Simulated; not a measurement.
## Run report: Pb27TeSe26, field-gradient calculation (part 2 of 2)

Pb27TeSe26 (defect cell, 54 atoms in the cell); DFT, PBE, plane-wave PAW, default files, scalar-relativistic, no spin polarisation; cutoff 420 eV, 2×2×2 k-mesh, Fermi–Dirac smearing of 0.01 eV. The structure derives from an entry of the Crystallography Open Database. It belongs to a series of runs on one base structure; here: Te on a Se site, charge +0, host positions.

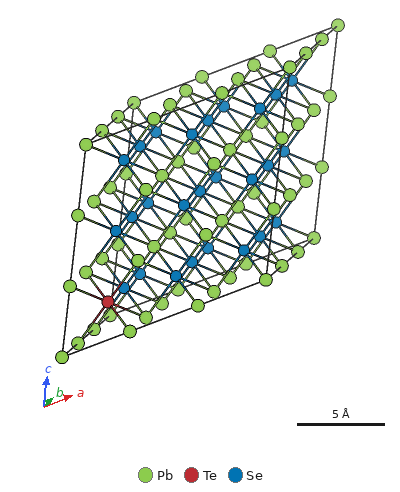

The structure (ball-and-stick view of the cell of the calculation, seen slightly off an axis). An atom can appear more than once, as a periodic image.

**What the program printed, continued**
```
  atom  35  Se V_zz =    +0.325123   η = 0.0306   by run symmetry: allowed
            electrostatic potential = -4712.997176 V   contact ρ = 262885.418075 e/Å³
  atom  36  Se V_zz =    -0.041789   η = 0.0000   by run symmetry: allowed
            electrostatic potential = -4713.008531 V   contact ρ = 262885.329494 e/Å³
  atom  37  Se V_zz =    +0.325123   η = 0.0306   by run symmetry: allowed
            electrostatic potential = -4712.997176 V   contact ρ = 262885.418075 e/Å³
  atom  38  Se V_zz =    -0.041789   η = 0.0000   by run symmetry: allowed
            electrostatic potential = -4713.008531 V   contact ρ = 262885.329494 e/Å³
  atom  39  Se V_zz =    +0.325123   η = 0.0306   by run symmetry: allowed
            electrostatic potential = -4712.997176 V   contact ρ = 262885.418075 e/Å³
  atom  40  Se V_zz =    -0.041789   η = 0.0000   by run symmetry: allowed
            electrostatic potential = -4713.008531 V   contact ρ = 262885.329494 e/Å³
  atom  41  Se V_zz =    -0.041789   η = 0.0000   by run symmetry: allowed
            electrostatic potential = -4713.008531 V   contact ρ = 262885.329494 e/Å³
  atom  42  Se V_zz =    -0.436482   η = 0.0000   by run symmetry: allowed
            electrostatic potential = -4713.028623 V   contact ρ = 262885.606352 e/Å³
  atom  43  Se V_zz =    +0.325123   η = 0.0306   by run symmetry: allowed
            electrostatic potential = -4712.997176 V   contact ρ = 262885.418075 e/Å³
  atom  44  Se V_zz =    -0.436482   η = 0.0000   by run symmetry: allowed
            electrostatic potential = -4713.028623 V   contact ρ = 262885.606352 e/Å³
  atom  45  Se V_zz =    -0.436482   η = 0.0000   by run symmetry: allowed
            electrostatic potential = -4713.028623 V   contact ρ = 262885.606352 e/Å³
  atom  46  Se V_zz =    +0.325123   η = 0.0306   by run symmetry: allowed
            electrostatic potential = -4712.997176 V   contact ρ = 262885.418075 e/Å³
  atom  47  Se V_zz =    +0.325123   η = 0.0306   by run symmetry: allowed
            electrostatic potential = -4712.997176 V   contact ρ = 262885.418075 e/Å³
  atom  48  Se V_zz =    -0.041789   η = 0.0000   by run symmetry: allowed
            electrostatic potential = -4713.008531 V   contact ρ = 262885.329494 e/Å³
  atom  49  Se V_zz =    +0.325123   η = 0.0306   by run symmetry: allowed
            electrostatic potential = -4712.997176 V   contact ρ = 262885.418075 e/Å³
  atom  50  Se V_zz =    -0.436482   η = 0.0000   by run symmetry: allowed
            electrostatic potential = -4713.028623 V   contact ρ = 262885.606352 e/Å³
  atom  51  Se V_zz =    -0.436482   η = 0.0000   by run symmetry: allowed
            electrostatic potential = -4713.028623 V   contact ρ = 262885.606352 e/Å³
  atom  52  Se V_zz =    -0.041789   η = 0.0000   by run symmetry: allowed
            electrostatic potential = -4713.008531 V   contact ρ = 262885.329494 e/Å³
  atom  53  Se V_zz =    -0.436482   η = 0.0000   by run symmetry: allowed
            electrostatic potential = -4713.028623 V   contact ρ = 262885.606352 e/Å³
  atom  54  Se V_zz =    -0.041789   η = 0.0000   by run symmetry: allowed
            electrostatic potential = -4713.008531 V   contact ρ = 262885.329494 e/Å³
--- Band table (eV) ---
  k-point 0: bands = ["-38.1250", "-38.1250", "-38.1250", "-38.1250", "-38.1250", "-38.1250", "-38.1250", "-38.1250", "-38.1250", "-38.1250", ... 276 levels left out ..., "-3.1385", "-3.1385", "-3.1326", "-3.1326", "-3.1326", "-3.1223", "-3.1223", "-3.1223", "-3.1192", "-3.1192", "-2.3252", "0.7724", "0.7724", "0.7724", "0.8199", "0.8199", "0.8607", "0.8607", "0.8607", "0.8645", "0.8645", "0.8645", "0.8812", "0.9250", "0.9250", "0.9250", "0.9482", "0.9510", "0.9510",
      "0.9510", "1.0788", "1.5543", "1.5543", "1.5563", "1.5563", "1.5563", "1.7277", "2.8845", "4.7536", "4.7536", "4.7536", "4.8206", "4.8206", "4.8206", "4.8305", "4.8308", "4.8308", "4.8339", "4.8339", "4.8339", "5.9250", "5.9250", "5.9250", "5.9253", "5.9253", "5.9464", "6.1522", "6.1522", "6.1522", "6.1731", "6.1731", "6.1731", "6.1740", "6.1740", "6.1740", "6.1794", "6.1794", "6.1794", "6.7299",
      "6.7299", "6.7310", "6.7310", "6.7310", "6.7346", "6.7346", "6.7346", "6.7376", "6.7381", "6.7381", "6.7381", "7.1927", "7.1927", "7.2076", "7.2076", "7.2076", "7.2167", "7.2167", "7.2167", "7.2227", "7.2227", "7.2227", "7.2363", "7.2363", "7.2363", "7.2756", "7.4921", "7.4921", "7.4921", "7.4945", "7.4945", "7.4984", "7.4984", "7.4984", "7.5036", "7.5036", "7.5036", "7.5046", "7.5046", "7.5326",
      "7.5326", "7.5326", "8.4296", "8.4296", "8.4296", "8.4351", "8.4717", "8.4717", "8.4717", "8.5291", "10.4286", "10.4286", "10.4286", "10.4567", "10.4604", "10.4604", "10.4604", "10.5509", "11.2545", "11.2545", "11.3683", "11.3683", "11.3683", "11.3806", "11.3806", "11.3806", "11.3924", "11.3924", "11.3924", "11.3956", "11.3956", "11.3973", "11.3973", "11.3973", "11.7764", "11.7764", "11.7764", "11.7976", "11.7976", "11.7976",
      "11.7991", "11.7991", "11.8779", "11.8779", "11.8779", "11.9684", "12.3029", "12.3029", "12.3605", "12.3605", "12.3605", "12.3707", "12.3707", "12.3707", "12.3796", "12.4415", "12.4415", "12.4415", "13.0262", "13.0262", "13.1043", "13.1043", "13.1043", "13.1100", "13.1152", "13.1152", "13.1152", "13.1633", "13.1892", "13.1892", "13.8082", "13.8082", "13.8082", "14.1445", "14.1445", "14.1445", "14.1895", "14.1900", "14.1900", "14.1900",
      "14.1906", "14.1906", "14.1924", "14.1924", "14.1924", "14.1981", "14.1981", "14.1981", "14.2136", "14.2136", "14.2136"]
  k-point 1: bands = ["-38.1250", "-38.1250", "-38.1250", "-38.1250", "-38.1250", "-38.1250", "-38.1250", "-38.1250", "-38.1250", "-38.1250", ... 276 levels left out ..., "-3.1624", "-3.1546", "-3.1539", "-3.1539", "-3.1425", "-3.1383", "-3.1253", "-3.1253", "-3.1233", "-3.1233", "-2.3270", "0.2909", "0.6666", "0.6666", "0.6949", "0.7186", "0.7186", "0.7611", "0.8224", "0.8224", "0.8340", "0.8340", "0.8576", "0.8641", "1.2370", "1.2561", "1.2561", "1.2806", "1.2806",
      "1.2938", "1.3308", "1.3308", "1.3646", "1.3646", "1.3763", "1.5292", "2.1471", "2.2678", "4.7548", "4.7548", "4.7796", "4.8069", "4.8069", "4.8131", "5.2870", "5.2870", "5.3237", "5.3237", "5.3372", "5.3463", "5.4799", "5.5380", "5.5380", "5.5429", "5.5429", "5.5460", "5.9913", "6.0055", "6.0055", "6.0121", "6.0123", "6.0123", "6.1583", "6.1583", "6.1725", "6.1852", "6.1852", "6.1889", "6.3684",
      "6.3771", "6.3771", "6.3808", "6.3808", "6.3975", "6.7091", "6.7091", "6.7124", "6.7124", "6.7150", "6.7153", "6.7329", "6.7422", "6.7422", "6.7526", "6.7526", "6.7745", "7.3046", "7.3046", "7.3059", "7.3059", "7.5245", "7.5245", "7.5269", "7.5291", "7.5482", "7.5482", "7.6458", "7.6458", "7.6947", "7.6948", "7.7383", "7.7383", "7.7500", "7.7567", "7.7666", "7.7666", "8.2817", "8.2817", "8.2913",
      "8.3108", "8.3173", "8.3173", "8.4299", "8.4299", "8.4439", "8.4546", "8.4546", "8.4833", "9.1297", "9.4087", "10.2387", "10.2387", "10.2723", "10.2723", "10.3106", "10.3669", "10.7016", "10.7016", "10.7397", "10.7397", "10.7405", "10.7889", "10.7889", "10.8169", "11.0698", "11.0698", "11.1143", "11.1143", "11.1334", "11.1334", "11.1561", "11.1581", "11.1625", "11.1699", "11.1699", "11.2203", "12.2340", "12.2475", "12.7018",
      "12.7018", "12.7545", "12.7545", "12.7661", "12.7661", "12.7697", "12.7772", "12.7889", "12.7889", "12.8057", "12.8485", "12.8485", "12.8956", "12.8956", "12.9156", "12.9571", "12.9571", "12.9812", "12.9891", "12.9995", "12.9995", "13.0431", "13.0492", "13.0492", "13.0935", "13.1225", "13.1225", "13.3672", "13.3672", "13.4033", "13.4144", "13.4814", "13.4814", "13.6861", "13.6966", "13.6966", "13.7175", "13.7451", "13.7451", "13.7495",
      "13.7495", "13.7794", "13.8792", "13.8792", "13.8926", "14.0337", "14.0337", "14.0847", "14.1032", "14.1978", "14.1978"]
  k-point 2: bands = ["-38.1250", "-38.1250", "-38.1250", "-38.1250", "-38.1250", "-38.1250", "-38.1250", "-38.1250", "-38.1250", "-38.1250", ... 276 levels left out ..., "-3.3451", "-3.3393", "-3.3335", "-3.3335", "-3.3333", "-3.1315", "-3.0509", "-3.0331", "-3.0331", "-3.0315", "-2.3249", "0.5350", "0.5368", "0.5368", "0.5968", "0.6005", "0.6012", "0.6012", "0.6058", "0.9955", "1.0053", "1.0173", "1.0173", "1.0454", "1.0454", "1.0472", "1.1215", "1.2283", "1.2302",
      "1.2302", "1.2348", "1.4952", "1.4952", "1.5156", "1.6253", "1.7534", "2.1212", "2.2492", "4.0993", "4.4358", "4.4358", "4.4762", "4.4831", "5.2728", "5.3289", "5.3289", "5.3306", "5.6088", "5.6088", "5.6509", "5.6526", "5.6526", "5.6584", "5.6593", "5.6622", "5.8628", "5.8628", "6.1276", "6.1294", "6.1294", "6.1434", "6.1481", "6.1481", "6.1534", "6.1601", "6.2928", "6.3265", "6.3265", "6.3302",
      "6.3302", "6.3328", "6.3329", "6.3606", "6.4024", "6.4072", "6.4072", "6.4086", "6.8504", "6.8504", "6.8519", "6.8519", "6.9931", "6.9944", "6.9947", "6.9959", "6.9959", "6.9990", "6.9990", "7.0013", "7.4649", "7.4813", "7.4834", "7.4834", "7.6745", "7.6818", "7.6940", "7.6958", "7.6983", "7.6983", "7.7002", "7.7002", "7.7064", "7.7066", "7.7400", "7.7400", "7.7666", "7.7804", "7.7804", "7.7827",
      "7.7829", "7.7829", "7.7984", "7.8424", "8.2742", "8.3081", "8.5291", "8.5517", "8.5666", "8.5666", "10.6289", "10.6445", "10.6445", "10.6664", "10.9048", "10.9115", "10.9115", "10.9405", "10.9650", "10.9710", "10.9710", "11.0179", "11.1082", "11.1475", "11.3124", "11.3213", "11.3213", "11.3306", "11.3533", "11.3533", "11.3780", "11.3941", "11.4403", "11.4646", "11.4646", "11.4698", "11.7714", "11.8471", "11.8471", "11.8548",
      "11.8651", "11.8667", "11.8914", "11.8914", "12.0570", "12.0804", "12.0804", "12.1082", "12.5004", "12.5469", "12.5531", "12.5531", "12.5679", "12.5766", "12.5766", "12.6911", "12.7709", "12.8186", "12.8232", "12.8232", "12.8278", "12.8282", "12.8456", "12.9303", "12.9303", "13.2327", "13.2327", "13.2878", "13.3439", "13.3795", "13.3795", "13.4436", "13.4513", "13.4601", "13.4645", "13.4867", "13.4867", "13.4897", "13.5502", "13.5502",
      "13.6368", "13.6719", "13.6719", "13.7179", "13.7179", "14.2497", "14.2916", "14.5777", "14.6001", "14.6618", "14.6618"]
--- Löwdin populations: 54 sites ---
  site symbol       q [e]
     0     Pb     13.5622
     1     Pb     13.6132
     2     Pb     13.5622
     3     Pb     13.6132
     4     Pb     13.6132
     5     Pb     13.5610
     6     Pb     13.5622
     7     Pb     13.5610
     8     Pb     13.5610
     9     Pb     13.6132
    10     Pb     13.6132
    11     Pb     13.5610
    12     Pb     13.6132
    13     Pb     13.5622
    14     Pb     13.5622
    15     Pb     13.5610
    16     Pb     13.5622
    17     Pb     13.5610
    18     Pb     13.5622
    19     Pb     13.5610
    20     Pb     13.5610
    21     Pb     13.5610
    22     Pb     13.5622
    23     Pb     13.5610
    24     Pb     13.5610
    25     Pb     13.5610
    26     Pb     13.5689
    27     Te     16.0589
    28     Se     16.3837
    29     Se     16.3837
    30     Se     16.3837
    31     Se     16.3840
    32     Se     16.3837
    33     Se     16.3837
    34     Se     16.3837
    35     Se     16.3840
    36     Se     16.3837
    37     Se     16.3840
    38     Se     16.3837
    39     Se     16.3840
    40     Se     16.3840
    41     Se     16.3819
    42     Se     16.3837
    43     Se     16.3819
    44     Se     16.3819
    45     Se     16.3837
    46     Se     16.3837
    47     Se     16.3840
    48     Se     16.3837
    49     Se     16.3819
    50     Se     16.3819
    51     Se     16.3840
    52     Se     16.3819
    53     Se     16.3840
  spilling = 0.001846 (of n_electrons = 810.000000)
```

**File populations.tsv**
```
# site	symbol	l	j	q
# orbitals = lowdin
# n_electrons = 810.000000
# spilling = 0.001846
0	Pb	0_6S	-	1.941794
0	Pb	1_6P	-	1.623380
0	Pb	2_5D	-	9.997039
1	Pb	0_6S	-	1.936770
1	Pb	1_6P	-	1.679819
1	Pb	2_5D	-	9.996623
2	Pb	0_6S	-	1.941794
2	Pb	1_6P	-	1.623380
2	Pb	2_5D	-	9.997039
3	Pb	0_6S	-	1.936770
3	Pb	1_6P	-	1.679819
3	Pb	2_5D	-	9.996623
4	Pb	0_6S	-	1.936770
4	Pb	1_6P	-	1.679819
4	Pb	2_5D	-	9.996623
5	Pb	0_6S	-	1.941075
5	Pb	1_6P	-	1.622928
5	Pb	2_5D	-	9.997025
6	Pb	0_6S	-	1.941794
6	Pb	1_6P	-	1.623380
6	Pb	2_5D	-	9.997039
7	Pb	0_6S	-	1.941075
7	Pb	1_6P	-	1.622928
7	Pb	2_5D	-	9.997025
8	Pb	0_6S	-	1.941075
8	Pb	1_6P	-	1.622928
8	Pb	2_5D	-	9.997025
9	Pb	0_6S	-	1.936770
9	Pb	1_6P	-	1.679819
9	Pb	2_5D	-	9.996623
10	Pb	0_6S	-	1.936770
10	Pb	1_6P	-	1.679819
10	Pb	2_5D	-	9.996623
11	Pb	0_6S	-	1.941075
11	Pb	1_6P	-	1.622928
11	Pb	2_5D	-	9.997025
12	Pb	0_6S	-	1.936770
12	Pb	1_6P	-	1.679819
12	Pb	2_5D	-	9.996623
13	Pb	0_6S	-	1.941794
13	Pb	1_6P	-	1.623380
13	Pb	2_5D	-	9.997039
14	Pb	0_6S	-	1.941794
14	Pb	1_6P	-	1.623380
14	Pb	2_5D	-	9.997039
15	Pb	0_6S	-	1.941075
15	Pb	1_6P	-	1.622928
15	Pb	2_5D	-	9.997025
16	Pb	0_6S	-	1.941794
16	Pb	1_6P	-	1.623380
16	Pb	2_5D	-	9.997039
17	Pb	0_6S	-	1.941075
17	Pb	1_6P	-	1.622928
17	Pb	2_5D	-	9.997025
18	Pb	0_6S	-	1.941794
18	Pb	1_6P	-	1.623380
18	Pb	2_5D	-	9.997039
19	Pb	0_6S	-	1.941075
19	Pb	1_6P	-	1.622928
19	Pb	2_5D	-	9.997025
20	Pb	0_6S	-	1.941075
20	Pb	1_6P	-	1.622928
20	Pb	2_5D	-	9.997025
21	Pb	0_6S	-	1.941075
21	Pb	1_6P	-	1.622928
21	Pb	2_5D	-	9.997025
22	Pb	0_6S	-	1.941794
22	Pb	1_6P	-	1.623380
22	Pb	2_5D	-	9.997039
23	Pb	0_6S	-	1.941075
23	Pb	1_6P	-	1.622928
23	Pb	2_5D	-	9.997025
24	Pb	0_6S	-	1.941075
24	Pb	1_6P	-	1.622928
24	Pb	2_5D	-	9.997025
25	Pb	0_6S	-	1.941075
25	Pb	1_6P	-	1.622928
25	Pb	2_5D	-	9.997025
26	Pb	0_6S	-	1.942200
26	Pb	1_6P	-	1.629664
26	Pb	2_5D	-	9.997042
27	Te	0_5S	-	1.730073
27	Te	1_5P	-	4.331585
27	Te	2_4D	-	9.997252
28	Se	0_4S	-	1.819392
28	Se	1_4P	-	4.564433
28	Se	2_3D	-	9.999827
29	Se	0_4S	-	1.819392
29	Se	1_4P	-	4.564433
29	Se	2_3D	-	9.999827
30	Se	0_4S	-	1.819392
30	Se	1_4P	-	4.564433
30	Se	2_3D	-	9.999827
31	Se	0_4S	-	1.818856
31	Se	1_4P	-	4.565313
31	Se	2_3D	-	9.999826
32	Se	0_4S	-	1.819392
32	Se	1_4P	-	4.564433
32	Se	2_3D	-	9.999827
33	Se	0_4S	-	1.819392
33	Se	1_4P	-	4.564433
33	Se	2_3D	-	9.999827
34	Se	0_4S	-	1.819392
34	Se	1_4P	-	4.564433
34	Se	2_3D	-	9.999827
35	Se	0_4S	-	1.818856
35	Se	1_4P	-	4.565313
35	Se	2_3D	-	9.999826
36	Se	0_4S	-	1.819392
36	Se	1_4P	-	4.564433
36	Se	2_3D	-	9.999827
37	Se	0_4S	-	1.818856
37	Se	1_4P	-	4.565313
37	Se	2_3D	-	9.999826
38	Se	0_4S	-	1.819392
38	Se	1_4P	-	4.564433
38	Se	2_3D	-	9.999827
39	Se	0_4S	-	1.818856
39	Se	1_4P	-	4.565313
39	Se	2_3D	-	9.999826
40	Se	0_4S	-	1.818856
40	Se	1_4P	-	4.565313
40	Se	2_3D	-	9.999826
41	Se	0_4S	-	1.819902
41	Se	1_4P	-	4.562198
41	Se	2_3D	-	9.999826
42	Se	0_4S	-	1.819392
42	Se	1_4P	-	4.564433
42	Se	2_3D	-	9.999827
43	Se	0_4S	-	1.819902
43	Se	1_4P	-	4.562198
43	Se	2_3D	-	9.999826
44	Se	0_4S	-	1.819902
44	Se	1_4P	-	4.562198
44	Se	2_3D	-	9.999826
45	Se	0_4S	-	1.819392
45	Se	1_4P	-	4.564433
45	Se	2_3D	-	9.999827
46	Se	0_4S	-	1.819392
46	Se	1_4P	-	4.564433
46	Se	2_3D	-	9.999827
47	Se	0_4S	-	1.818856
47	Se	1_4P	-	4.565313
47	Se	2_3D	-	9.999826
48	Se	0_4S	-	1.819392
48	Se	1_4P	-	4.564433
48	Se	2_3D	-	9.999827
49	Se	0_4S	-	1.819902
49	Se	1_4P	-	4.562198
49	Se	2_3D	-	9.999826
50	Se	0_4S	-	1.819902
50	Se	1_4P	-	4.562198
50	Se	2_3D	-	9.999826
51	Se	0_4S	-	1.818856
51	Se	1_4P	-	4.565313
51	Se	2_3D	-	9.999826
52	Se	0_4S	-	1.819902
52	Se	1_4P	-	4.562198
52	Se	2_3D	-	9.999826
53	Se	0_4S	-	1.818856
53	Se	1_4P	-	4.565313
53	Se	2_3D	-	9.999826
```

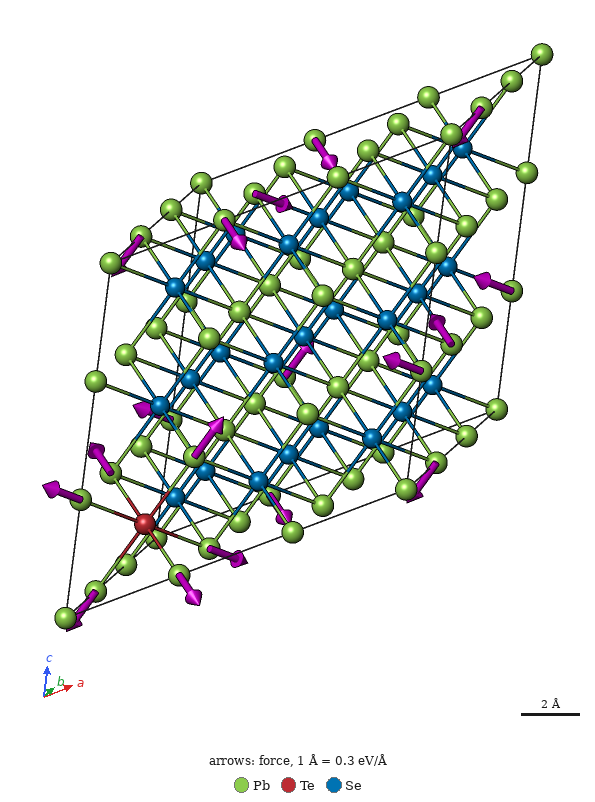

Forces on the atoms as pink arrows (ball-and-stick view of the cell of the calculation, seen slightly off an axis); the smallest are left out. The largest act on Pb2, Pb4, Pb5, Pb10, Pb11, Pb13 (0.56 eV/Å). Atoms are counted from 1 in the order of the input and aren't labelled in the picture. The geometry is not a stationary point of this energy.

The run behind this (54 atoms in its input) took 1.7 min on 4 threads of Arm Neoverse V2, with a peak memory of 7.5 GiB. Launch command: `dft run input.yaml --threads 4 --pin off --max-ram 10240MiB --backend cpu --events-out ev --progress --plain --runs-dir out`. The machine was shared with other jobs. The program was a development build.
